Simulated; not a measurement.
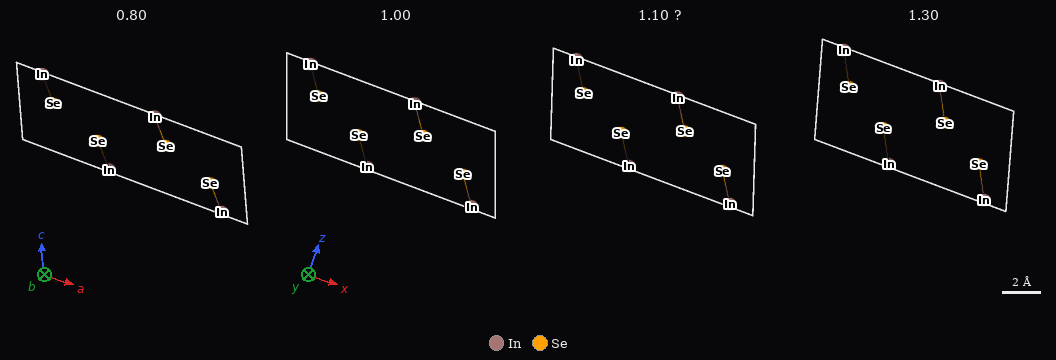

A scan of solid InSe (C2/m): the ratio of the cell's length along z to its lengths across, counted as 1 for the reference, is changed at fixed volume (a c/a path), with the atoms kept at their fractional coordinates. x, y and z are the Cartesian axes of the input. Style: ball-and-stick. Shown: the conventional cell (2 times the calculation's cell), repeated 1 × 1 × 1 with one cell outlined, along the b axis. Lengths and directions refer to the drawn axes.

Theory: DFT PBEsol, scalar-relativistic, plane waves, PAW. Set-up: plane-wave cutoff 420 eV; k-point mesh 8 × 8 × 8; occupations gaussian; smearing width 0.05 eV; no spin polarisation. Energies (free energies at the smearing named) are counted from the relaxed crystal.

```csv
axial ratio over its reference value,energy change (meV/atom)
0.80,93.9
0.85,51.9
0.92,14.3
0.96,3.5
1.00,0.0
1.05,5.2
1.10,?
1.20,76.1
1.30,161.5
```

> Estimate the missing energy from the other rows, and compare with the calculation.

A straight line between the two neighbours gives 28.8 meV/atom. A cubic through the four nearest rows (1.00, 1.05, 1.20, 1.30) gives, with Lagrange weights, (−0.3333)(0.0) + (1.0667)(5.2) + (0.3333)(76.1) + (−0.0667)(161.5) = 20.1 meV/atom. The calculation gives 20.2 meV/atom, so the cubic is 0.1 meV/atom too low and the straight line 8.6 meV/atom too high, as the curve bends upwards here.

The whole profile:

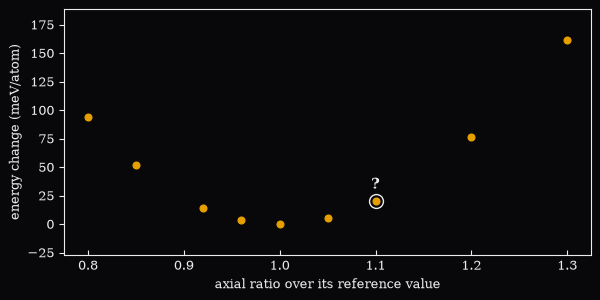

Run times: 9 of the runs behind this (PBEsol single point; inputs of 4 atoms) took 25 to 37 s of wall time each (median 31 s), on one thread of Intel Xeon at 2.7 GHz. Launch command: `dft run input.yaml --threads 1 --pin off --max-ram 2560MiB --backend cpu --events-out ev --progress --plain --runs-dir out`. The hosts were shared, so the times are rough. The program was a development build.
